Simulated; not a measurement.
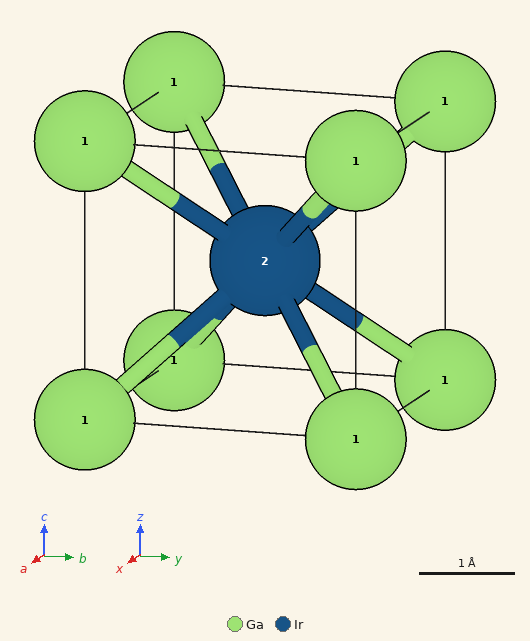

Energy scan for crystalline GaIr (Pm-3m), in which the cell is strained equally along x and y and separately along z, with the atoms kept at their fractional coordinates. x, y and z are the Cartesian axes of the input. The picture shows the reference cell. Style: ball-and-stick. Shown: the cell of the calculation, slightly off an axis.

The calculation used DFT PBEsol, scalar-relativistic, plane waves, PAW. (plane-wave cutoff 420 eV; k-point mesh 16 × 16 × 16; occupations gaussian; smearing width 0.15 eV; no spin polarisation). Energies (free energies at the smearing named) are counted from the cell as listed in its source, which wasn't relaxed.

```
Ga Ir
1.0
     3.00400    0.00000    0.00000
     0.00000    3.00400    0.00000
     0.00000    0.00000    3.00400
Ga Ir
1 1
Direct
  0.00000 0.00000 0.00000
  0.50000 0.50000 0.50000
```

### Predict the energy profile on a grid with rows −0.080, −0.040, 0.000, 0.040, 0.080 and columns −0.080, −0.040, 0.000, 0.040, 0.080 (strain along x and y; strain along z).

Rows: strain along x and y; columns: strain along z; values in meV/atom.

|  | −0.080 | −0.040 | 0.000 | 0.040 | 0.080 |
| --- | --- | --- | --- | --- | --- |
| −0.080 | 956 | 649 | 423 | 263 | 158 |
| −0.040 | 416 | 226 | 108 | 39 | 11 |
| 0.000 | 151 | 40 | 0 | 4 | 36 |
| 0.040 | 81 | 30 | 41 | 96 | 175 |
| 0.080 | 148 | 141 | 190 | 277 | 388 |

In pairs of (strain along x and y; strain along z): the lowest computed point lies at (0.000, 0.000) (0 meV/atom), the highest at (−0.080, −0.080) (956 meV/atom). The valley is tilted: raising the in-plane strain is made harder by raising the strain along z (cross term 0.74 of the geometric mean of the two curvatures). Over the ranges scanned the energy rises more along the first axis, the in-plane strain. The pressure runs from −30.4 GPa at (0.080, 0.080) to 123.6 GPa at (−0.080, −0.080).

As a map, interpolated between the computed points (dots):

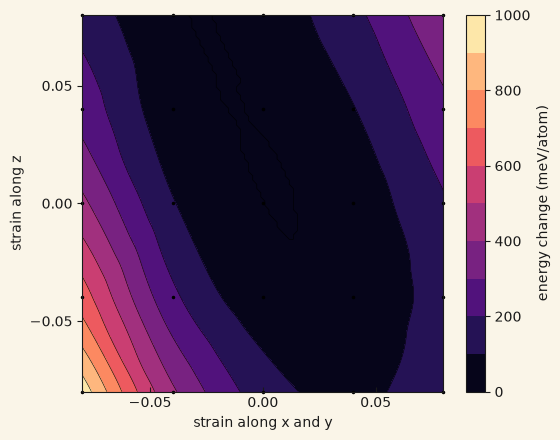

Run times: 25 of the runs behind this (PBEsol single point; inputs of 2 atoms) needed 3.5 to 15 s of wall time each (median 9.6 s), on one thread of Arm Neoverse V1 or Arm Neoverse V2. Launch command: `dft run input.yaml --threads 1 --pin off --max-ram 2560MiB --backend cpu --events-out ev --progress --plain --runs-dir out`. The hosts were shared, and the program was a development build.
